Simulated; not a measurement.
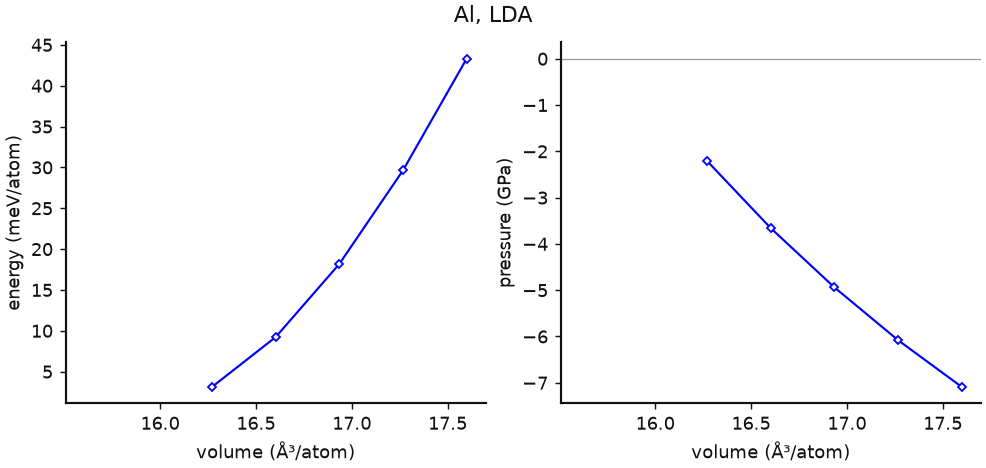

The figure shows the energy and pressure against volume for Al, space group Fm-3m (No. 225).

Cell as given: a = 2.864 Å, b = 2.864 Å, c = 2.864 Å, α = 60.00°, β = 60.00°, γ = 60.00°; 1 atom.

Method: plane-wave DFT, no spin polarisation; energies at scaled volumes of the given cell, shape and fractions fixed, counted from the fit's minimum, third-order Birch-Murnaghan fit. Level: LDA.

| setting | value |
| --- | --- |
| k mesh | 11×11×11 |
| occupations | Fermi–Dirac |
| smearing width | 0.05 eV |
| potentials | built-in PAW |
| wave cutoff | 420 eV |
| density cutoff | 1680 eV |

The points at volume 15.61 Å³/atom and 15.94 Å³/atom are left out of the plot. What values does the calculation give there?

```csv
volume (Å³/atom),energy (meV/atom),pressure (GPa)
15.61,0.85,1.23
15.94,0.21,-0.59
```

Time and hardware: the LDA equation of state behind this took 3.4 s on 2 threads of Intel Xeon Platinum 8259CL (Skylake/Cascade Lake). The host was shared with other jobs. The program was a development build.
